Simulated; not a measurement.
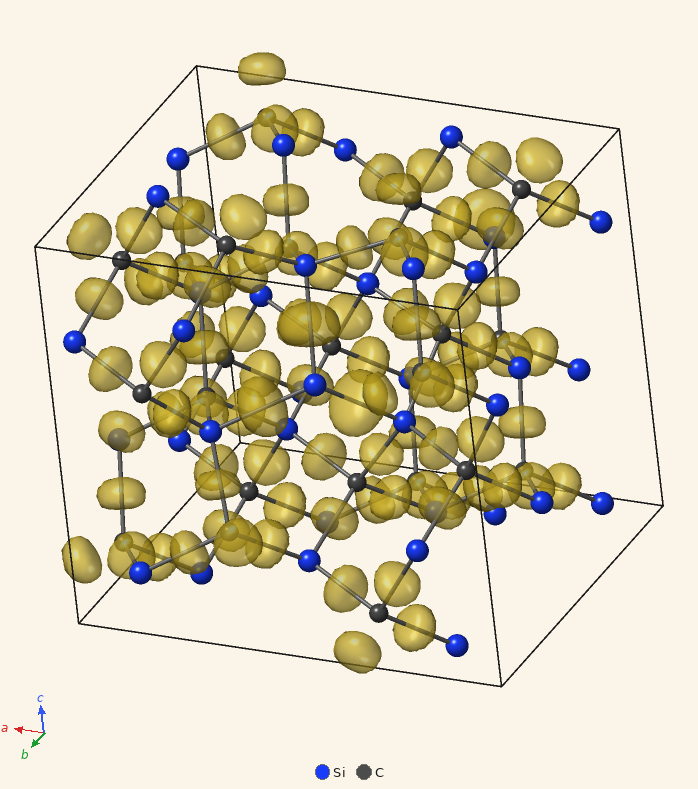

Figure 1: Si₂₅C₂₃ (cell charge +1, with a compensating background) (cell with a defect). Isosurface of the ELF at 0.85 (yellow), seen at an oblique angle. Only the valence region is drawn (cores and ρ < 0.01 e/Å³ removed). Sticks mark near contacts.

Spin-polarised.

Method: DFT PBE, scalar-relativistic, plane waves, PAW.

Core electrons are frozen (PAW), and the valence fields are smoothed inside the atomic spheres.

Input file:

```
crystal:
  lattice:
    - [3.0919365161, 5.3553911397, 5.0742922929]
    - [-6.1838730322, 0.0, 5.0742922929]
    - [3.0919365161, -5.3553911397, 5.0742922929]
  atoms:
    - { symbol: Si, position: [0.3156375728, 0.6489709061, 0.4823042394], spin: 0.2 }
    - { symbol: Si, position: [0.6653598672, 0.9986932005, 0.8320265338] }
    - { symbol: Si, position: [0.5015177921, 0.8334914164, 0.1703040292] }
    - { symbol: Si, position: [0.500158083, 0.3369706959, 0.6681844588] }
    - { symbol: Si, position: [0.3329420088, 0.1678327238, 1.0027257605] }
    - { symbol: Si, position: [0.6654426241, 0.4991499726, 0.3322680472] }
    - { symbol: Si, position: [1.0036373625, 0.8348511255, 0.6668247497] }
    - { symbol: Si, position: [0.8360590939, 0.6662753421, 1.0011660571] }
    - { symbol: Si, position: [0.1656013805, 0.9987759574, 0.3324833059] }
    - { symbol: Si, position: [0.8344993905, 0.1693924272, 0.4996086754] }
    - { symbol: Si, position: [0.1658166392, 0.4989347139, 0.8321092908] }
    - { symbol: Si, position: [0.9995318317, 0.332865165, 0.1661984984] }
    - { symbol: Si, position: [0.5063224893, 0.650953749, 0.8622737509], spin: 0.2 }
    - { symbol: Si, position: [0.8356390492, 1.0012724399, 0.1618319263] }
    - { symbol: Si, position: [0.6956070842, 0.8396558226, 0.4842870823], spin: 0.2 }
    - { symbol: Si, position: [0.6679391066, 0.328498593, 1.0023057159] }
    - { symbol: Si, position: [0.4997045399, 0.1667270533, 0.3354616021] }
    - { symbol: Si, position: [0.83339372, 0.5021282688, 0.6663712066] }
    - { symbol: Si, position: [0.1687949355, 0.8330378732, 1.0000603866] }
    - { symbol: Si, position: [0.9990509407, 0.6644229031, 0.3277289713] }
    - { symbol: Si, position: [0.3176204156, 1.0289404175, 0.6729891559], spin: 0.2 }
    - { symbol: Si, position: [0.9951652597, 0.1689723826, 0.8346057733] }
    - { symbol: Si, position: [0.3310895697, 0.4943956379, 0.1657176074] }
    - { symbol: Si, position: [0.1610623046, 0.3323842741, 0.4977562364] }
    - { symbol: Si, position: [0.4580463497, 0.7913796831, 0.6247130164], spin: 0.2 }
    - { symbol: C, position: [0.7908156281, 0.1241489614, 0.9574822948] }
    - { symbol: C, position: [0.6299026026, 0.9632591196, 0.286257566] }
    - { symbol: C, position: [0.6299257862, 0.4529242327, 0.7965692692] }
    - { symbol: C, position: [0.4589878413, 0.2898118528, 0.1271476708] }
    - { symbol: C, position: [0.7969676585, 0.6209966393, 0.4536309194] }
    - { symbol: C, position: [0.1195908994, 0.9632359359, 0.7965924529] }
    - { symbol: C, position: [0.9604810041, 0.7923211746, 0.1231451862] }
    - { symbol: C, position: [0.2869642528, 0.1303009918, 0.4543299727] }
    - { symbol: C, position: [0.9564785195, 0.2938143375, 0.6256545079] }
    - { symbol: C, position: [0.287663306, 0.6202975861, 0.9636343252] }
    - { symbol: C, position: [0.1243753501, 0.4577086835, 0.2910420168] }
    - { symbol: C, position: [0.287027551, 0.4506684014, 0.6241375259] }
    - { symbol: C, position: [0.629511873, 0.7921311107, 0.9666609368] }
    - { symbol: C, position: [0.4574708593, 0.6203608843, 0.2840017348] }
    - { symbol: C, position: [0.4587977774, 0.1333276035, 0.7961785396] }
    - { symbol: C, position: [0.293635715, 0.9580675042, 0.1256927575] }
    - { symbol: C, position: [0.6247341709, 0.2923594242, 0.4603023816] }
    - { symbol: C, position: [0.9590260908, 0.6269690483, 0.7914008376] }
    - { symbol: C, position: [0.7920990856, 0.4574697818, 0.1251054974] }
    - { symbol: C, position: [0.1173350681, 0.7908041926, 0.4536942177] }
    - { symbol: C, position: [0.7999942701, 0.9628452063, 0.6254644441] }
    - { symbol: C, position: [0.1241364485, 0.2917721641, 0.9587657523] }
    - { symbol: C, position: [0.9584388308, 0.125432419, 0.2908031152] }
  host:
    lattice:
      - [3.0919365161, 0.0, 0.0]
      - [-1.545968258, 2.6776955698, 0.0]
      - [0.0, 0.0, 5.0742922929]
    atoms:
      - { symbol: Si, position: [0.3333333333, 0.6666666667, 0.4995817072] }
      - { symbol: Si, position: [0.6666666667, 0.3333333333, 0.9995817072] }
      - { symbol: C, position: [0.3333333333, 0.6666666667, 0.8754182928] }
      - { symbol: C, position: [0.6666666667, 0.3333333333, 0.3754182928] }
total_charge: 1
basis:
  ecutwfc: 420
  xc_grid: 2
kpoints:
  mp_grid: { grid: [2, 2, 2], shift: [0.5, 0.5, 0.5] }
hamiltonian:
  xc: pbe
scf:
  occupations: { method: gaussian, width: 0.01 }
output:
  forces: true
  stress: false
  eigenvalues: true
  populations: true
  charged_corrections:
    defect_position: [0.45847276, 0.7918061, 0.62513943]
    epsilon: [[10.2148, 0.0, 0.0], [0.0, 10.2148, 0.0], [0.0, 0.0, 11.3838]]
  write_density: true
  write_potential: true
  elf: true
  volumetric_format: npy
magnetization:
  spin_polarized: true
relax:
  adjacent_minimum: "off"
  f_tol: 0.025
  max_steps: 45
```

Launched as:

```sh
dft run input.yaml --threads 4 --pin off --max-ram 6144MiB --backend cpu --events-out ev --progress --plain --runs-dir out
```

The fields are those of the relaxed geometry.

> What do the ELF domains correspond to?

The surface consists of 92 regions between bonded C–Si atoms and four regions between bonded Si–Si atoms, counted in one cell of 48 atoms. Regions shared between cells count once.

Values along some short contacts:
Si–C (1.87 Å): the ELF peaks at about 0.90 between the atoms. Si–Si (2.17 Å): the ELF peaks at about 1 between the atoms.

> Does the calculation give a band gap?

It is gapless in this calculation (a metal or semimetal).

Cost: a run of the PBE relaxation behind this (48 atoms in its input) took 82 s (wall time) on 4 threads of Arm Neoverse V1, with a peak memory of 1.6 GiB. The machine was shared, and the program was a development build.
